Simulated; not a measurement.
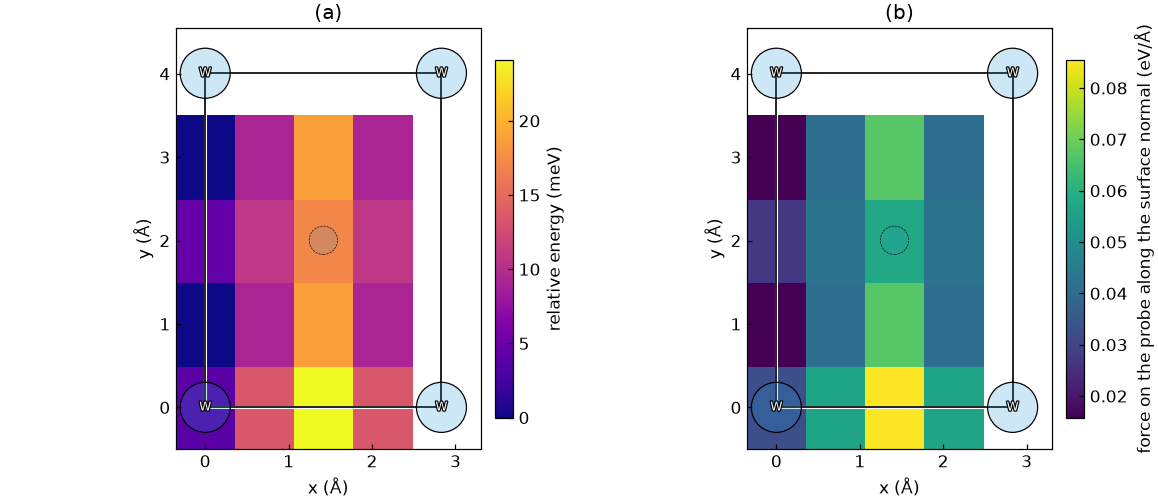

CO on a W(110) slab cut from the Fm-3m phase, its upper half relaxed before the scan (16 atoms of substrate and one adsorbate in a 2 × 2 cell). 
- CO (O end down) is moved over the surface cell at a fixed height above a rigid substrate; the origin of the map has the adsorbate above W13; the height is held at 3.10 Å.
- Places are given modulo a cell vector. The map is drawn in real space over the plane of the surface.
- Grid: 4 × 4 points; 9 points were computed and 7 follow by symmetry.
- Places are given in fractions of the 1 × 1 surface cell.
- All energies are given in meV relative to the lowest grid point.
- At a fixed height the lowest place need not be the adsorption site. The runs have no spin polarisation; a magnetic state may lie lower.
- Theory: DFT PBE+D3(BJ), scalar-relativistic, plane waves, PAW. Settings: cutoff 420 eV, k-mesh 5×4×1, gaussian smearing 0.1 eV, no spin polarisation.

Panel (a) is the energy and panel (b) the computed force on the probe along the surface normal on the same grid.

Drawn: one coloured cell a grid point, labelled circles for the atoms of the top layer and small ones for the second layer, the outline of one cell of the plane.

How does the force on the probe along the surface normal vary over the map, and what is it at the lowest grid point?

Answer. It runs from 0.02 eV/Å at (0/4, 1/4) of the cell vectors to 0.09 eV/Å at a bridge site between two W atoms, (2/4, 0/4) of the cell vectors. At the lowest grid point, (0/4, 1/4) of the cell vectors, it is 0.02 eV/Å.

PAW datasets: the set soft_1.

Time and hardware: the run behind this (18 atoms in its input) took 19 min of wall time on 4 threads of Arm Neoverse N1. The command was `dft run input.yaml --threads 4 --pin off --max-ram 12288MiB --backend cpu --events-out ev --progress --plain --runs-dir out`. The host was shared, so the time is rough. The program was a development build.
